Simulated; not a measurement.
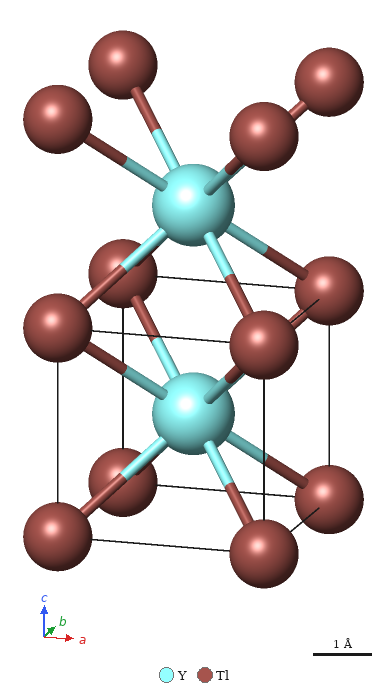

Reference structure: a crystal of YTl (set up in Pm-3m). Style: ball-and-stick. Shown: the cell of the calculation, repeated 1 × 1 × 2 with one cell outlined, slightly off an axis.

Method: DFT PBEsol, scalar-relativistic, plane waves, PAW. Settings: plane-wave cutoff 420 eV; k-point mesh 14 × 14 × 14; occupations gaussian; smearing width 0.1 eV; no spin polarisation.

Change: Equal strain along all axes, −4.0 %, is applied. Symmetry leaves the atoms no freedom, so this is a single point.

Predict the response.

The energy rises by 83.5 meV per atom. Pressure: −0.1 GPa before, 10.2 GPa after. All forces vanish by symmetry. It is metallic before and after. Among the bonded contacts that change: Tl–Y 3.235 → 3.106 Å. The space group stays Pm-3m (No. 221).

The changed structure in the same view:

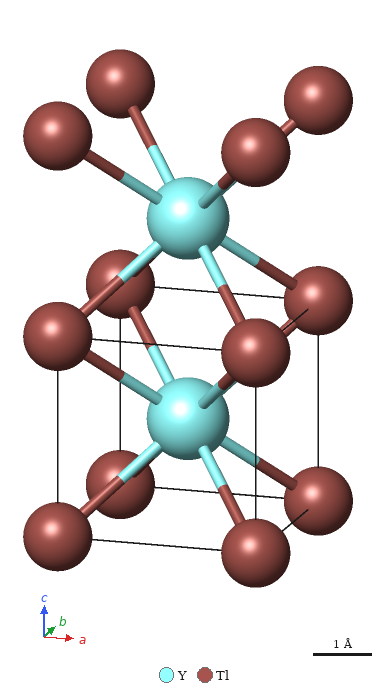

Cost: of two of the runs behind this (PBEsol single point; inputs of 2 atoms), the shorter took 4.2 s of wall time and the longer 5.5 s, on one thread of Arm Neoverse V1 or Arm Neoverse V2. The hosts were shared, so the times are rough. The program was a development build.
